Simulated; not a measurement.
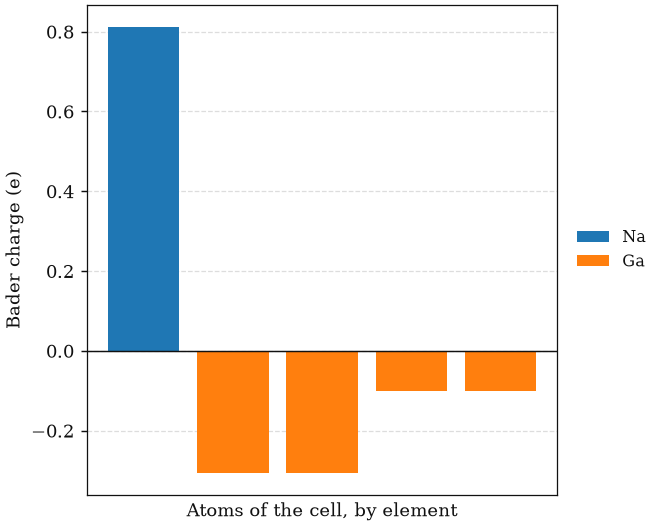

Write a caption with the findings.

Bader charges of the atoms (positive: electrons lost). System: NaGa4, space group I4/mmm (No. 139), 5 atoms in the cell. Computed with an electronic-structure code: DFT PBEsol, scalar-relativistic, plane waves, PAW, no spin polarisation, 12×12×12 k mesh, 420 eV cutoff, Gaussian smearing of 0.1 eV.

The Bader charges are Na +0.81 e and Ga from −0.31 to −0.10 e. Electrons move from Na to Ga, 0.8 e a cell. The charges of the Ga atoms differ by up to 0.21 e, so they sit on unlike sites.

Run time: the PBEsol single point behind this (5 atoms in its input) took 3.1 min of wall time on one thread of AMD EPYC 7R43 (Zen 3), with a peak memory of 1.3 GiB. The host was shared with other jobs. The program was a development build.
